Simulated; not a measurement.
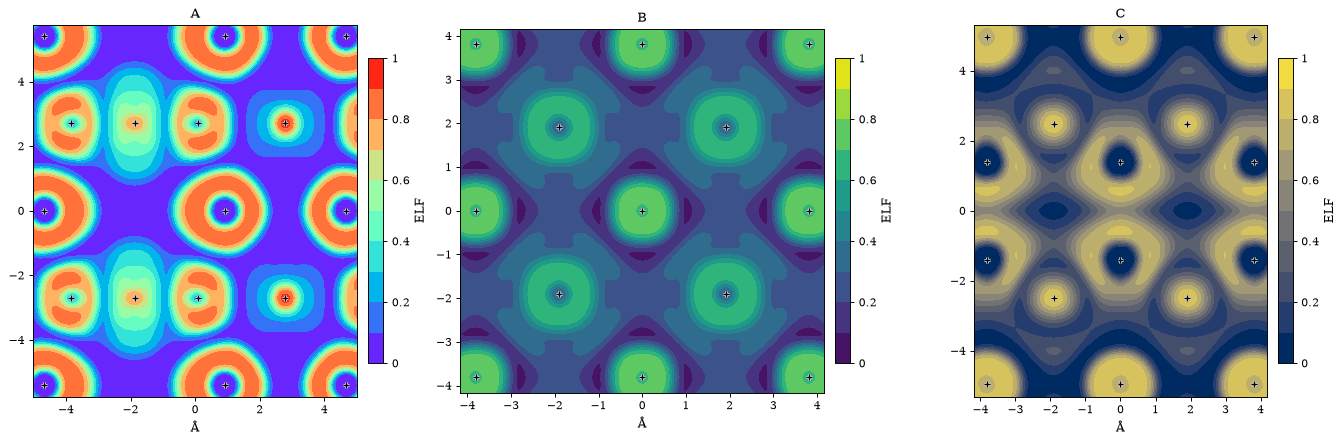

The electron localisation function of 3 systems, each on a plane through atoms (crosses mark nuclei in the plane).

Theory: DFT PBE, scalar-relativistic, plane waves, PAW.

System 1: CaFe2P2, the (100) plane of the conventional cell. Space group I4/mmm; computed without spin polarisation.

```yaml
crystal:
  lattice:
    - [3.82585, 0.00000, 0.00000]
    - [0.00000, 3.82585, 0.00000]
    - [0.00000, 0.00000, 9.92524]
  atoms:
    - { symbol: Ca, position: [0.00000, 0.00000, 0.00000] }
    - { symbol: Ca, position: [0.50000, 0.50000, 0.50000] }
    - { symbol: Fe, position: [0.00000, 0.50000, 0.25000] }
    - { symbol: Fe, position: [0.50000, 0.00000, 0.75000] }
    - { symbol: Fe, position: [0.50000, 0.00000, 0.25000] }
    - { symbol: Fe, position: [0.00000, 0.50000, 0.75000] }
    - { symbol: P, position: [0.00000, 0.00000, 0.35931] }
    - { symbol: P, position: [0.50000, 0.50000, 0.85931] }
    - { symbol: P, position: [0.00000, 0.00000, 0.64069] }
    - { symbol: P, position: [0.50000, 0.50000, 0.14069] }
```

System 2: VIr3, the (100) plane of the calculation cell. Space group Pm-3m; computed pressure about 6 GPa in this cell; the program warned that a starting moment wasn't kept; spin-polarised, but the moments vanished.

```xyz
8
Lattice="3.8120 0.0000 0.0000 0.0000 3.8120 0.0000 0.0000 0.0000 7.6240" Properties=species:S:1:pos:R:3 pbc="T T T"
V     0.0000    0.0000    0.0000
Ir    0.0000    1.9060    1.9060
Ir    1.9060    0.0000    1.9060
Ir    1.9060    1.9060    0.0000
V     0.0000    0.0000    3.8120
Ir    0.0000    1.9060    5.7180
Ir    1.9060    0.0000    5.7180
Ir    1.9060    1.9060    3.8120
```

System 3: Ba2CuHgO4, the (11̄0) plane of the conventional cell. Space group P4/mmm; a structure from a database of computed crystals, not necessarily the ambient phase; changed on purpose from its base cell (volume × 0.91, shape and atoms relaxed); computed pressure about 7 GPa in this cell; computed without spin polarisation.

```
Ba Cu Hg O
1.0
     3.82405    0.00000    0.00000
     0.00000    3.82405    0.00000
     0.00000    0.00000    9.34388
Ba Cu Hg O
2 1 1 4
Direct
  0.50000 0.50000 0.70066
  0.50000 0.50000 0.29934
  0.00000 0.00000 0.50000
  0.00000 0.00000 0.00000
  0.00000 0.00000 0.78861
  0.00000 0.00000 0.21139
  0.00000 0.50000 0.50000
  0.50000 0.00000 0.50000
```

**Which map belongs to which system?**

Panel A is system 3, Ba2CuHgO4: the plane holds Ba, Cu, Hg and O. Hg–O (1.98 Å): the ELF peaks at about 0.70 in the valence shell of O, 0.6 Å from its nucleus, and is about 0.25 at the midpoint; no shared electron pair shows on this line. Panel B is system 2, VIr3: the plane holds V and Ir. V–Ir (2.70 Å): the ELF is about 0.35 at the midpoint. Panel C is system 1, CaFe2P2: the plane holds Ca, Fe and P. Fe–P (2.20 Å): the ELF peaks at about 0.75 in the valence shell of P, 0.8 Å from its nucleus, and is about 0.45 at the midpoint.

Wall times: PBE fixed-volume relaxation (8 atoms), 2 min on 2 threads; PBE single point (2 runs, 5 to 8 atoms), 94 s to 2.9 min each on 1 to 2 threads. They ran on Arm Neoverse V1. Launch command of the longest: `dft run input.yaml --threads 1 --pin off --max-ram 2560MiB --backend cpu --events-out ev --progress --plain --runs-dir out`. Each time covers all that its run computed. The hosts were shared with other jobs. The program was a development build.
